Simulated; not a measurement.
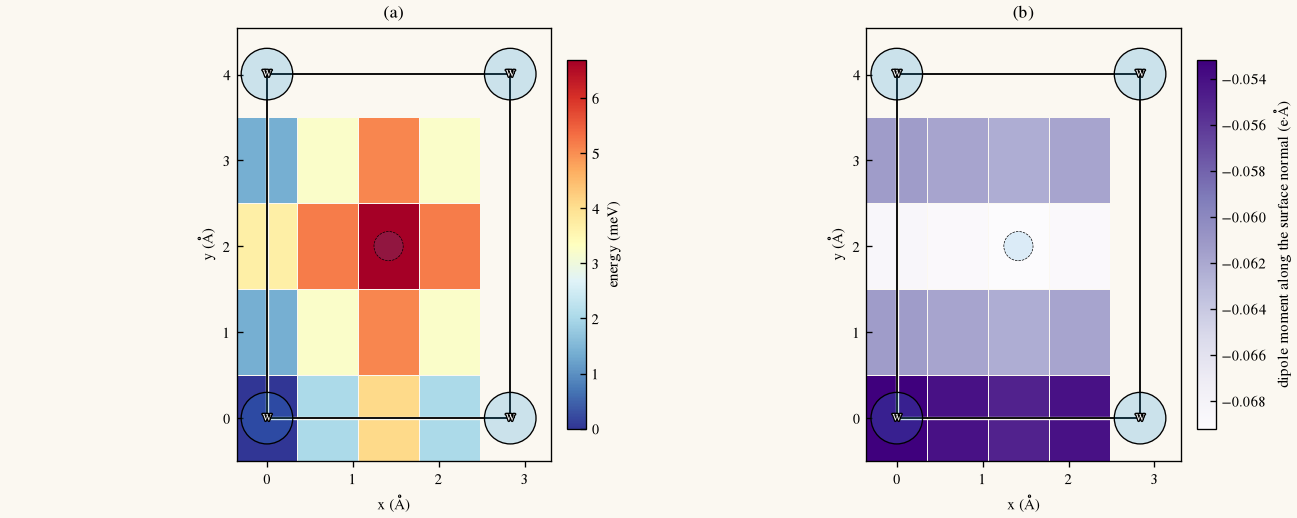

CO on a W(110) slab cut from the Fm-3m phase, its upper half relaxed before the scan (16 atoms of substrate and one adsorbate in a 2 × 2 cell). CO (O end down) is moved over the surface cell at a fixed height above a rigid substrate; the origin of the map has the adsorbate above W13; the height is held at 3.70 Å. Places are given modulo a cell vector. The map is drawn in real space over the plane of the surface. The grid has 4 × 4 points; 9 points were computed and 7 follow by symmetry. Places are given in fractions of the 1 × 1 surface cell. All energies are given in meV relative to the lowest grid point. At a fixed height the lowest place need not be the adsorption site. The runs have no spin polarisation; a magnetic state may lie lower. Computed with DFT PBE+D3(BJ), scalar-relativistic, plane waves, PAW. Settings: cutoff 420 eV, k-mesh 5×4×1, gaussian smearing 0.1 eV, no spin polarisation.

Panel (a) is the energy; panel (b) is the computed dipole moment along the surface normal, in e·Å.

In the figure: one coloured cell a grid point, labelled circles for the atoms of the top layer and small ones for the second layer, the outline of one cell of the plane.

### How does the dipole moment along the surface normal vary over the map, and what is it at the lowest grid point?

It runs from −0.07 e·Å at a fourfold hollow over a second-layer W atom, (2/4, 2/4) of the cell vectors to −0.05 e·Å at the top site over a surface W atom, (0/4, 0/4) of the cell vectors. At the lowest grid point, the top site over a surface W atom, (0/4, 0/4) of the cell vectors, it is −0.05 e·Å.

```csv
"second ↓, first →",0/4,1/4,2/4,3/4
3/4,−0.06,−0.06,−0.06,−0.06
2/4,−0.07,−0.07,−0.07,−0.07
1/4,−0.06,−0.06,−0.06,−0.06
0/4,−0.05,−0.05,−0.06,−0.05
```

PAW datasets: the set soft_1.

Time and hardware: the run behind this (18 atoms in its input) took 21 min (wall time) on 4 threads of Arm Neoverse N1. The command was `dft run input.yaml --threads 4 --pin off --max-ram 12288MiB --backend cpu --events-out ev --progress --plain --runs-dir out`. The host was shared with other jobs. The program was a development build.
